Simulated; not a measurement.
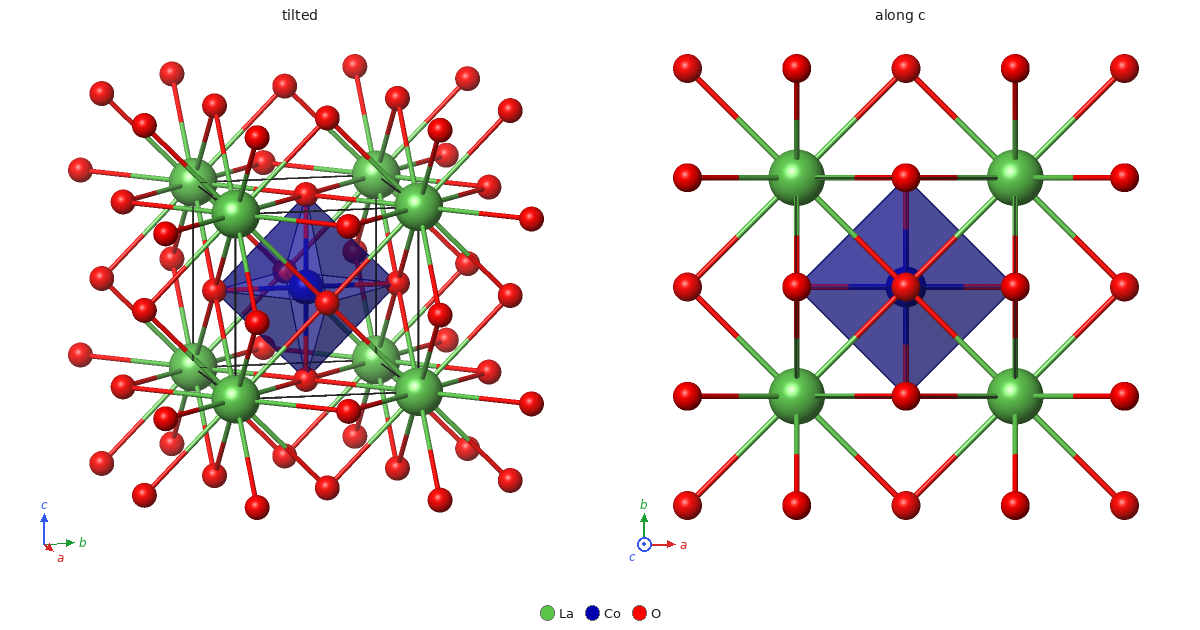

Polyhedral representation of a periodic structure, projected slightly off an axis and along the c axis. The conventional unit cell is drawn as a box. Some atoms of the next cells are drawn as well. Cell: a = 3.80 Å, b = 3.80 Å, c = 3.80 Å, α = 90.00°, β = 90.00°, γ = 90.00°.

Where the cell comes from: a structure as deposited in the Crystallography Open Database, scaled to 98.8 % of the listed volume. No relaxation was applied. It went into a calculation with the program.

> Summary of the structure:

Chemical formula LaCoO₃. It belongs to space group Pm-3m (No. 221) and has a primitive cubic lattice. Prototype: cubic perovskite. Atoms per cell: 5 (1 La, 1 Co, 3 O). The polyhedra are CoO6 octahedra; they share corners. Each La atom is coordinated by twelve O in a cuboctahedral arrangement at about 2.7 Å. Co bonds to six O in an octahedral arrangement at about 1.9 Å. Around each O lie four La and two Co in a distorted octahedral arrangement (about 2.7 Å to La, 1.9 Å to Co).

Level of theory and settings: unnamed code, DFT, PAW plane waves, r2SCAN, a 500 eV plane-wave basis, a 7×7×7 sampling of the Brillouin zone, cold smearing of 0.017 eV, no spin polarisation (a spin-restricted run, not always the ground state).

> How large a gap does the method give, if there is one?

A semiconductor at this level, with a gap of 0.21 eV on the k-mesh.

> List the Bader charges.

La +2.16 e; Co +1.52 e; O -1.23 e.

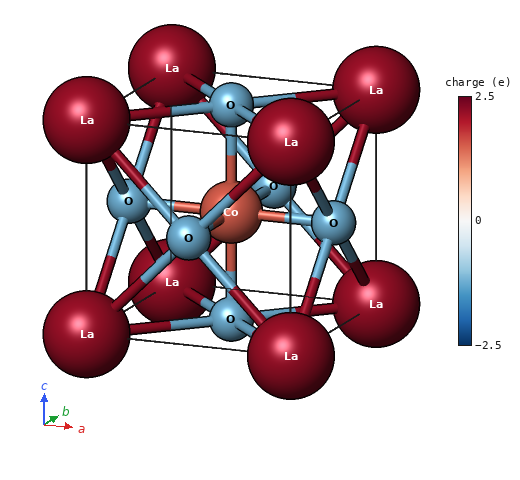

The atoms coloured by those charges. The run's cell of 5 atoms is drawn.

> Is this the optimised geometry for these settings?

No. All forces vanish to within 0.01 eV/Å. The pressure is -2.5 GPa, so the cell would contract.

Cost: the run behind this (5 atoms in its input) took 27 s of wall time on one thread (processor not recorded). The program was a development build.
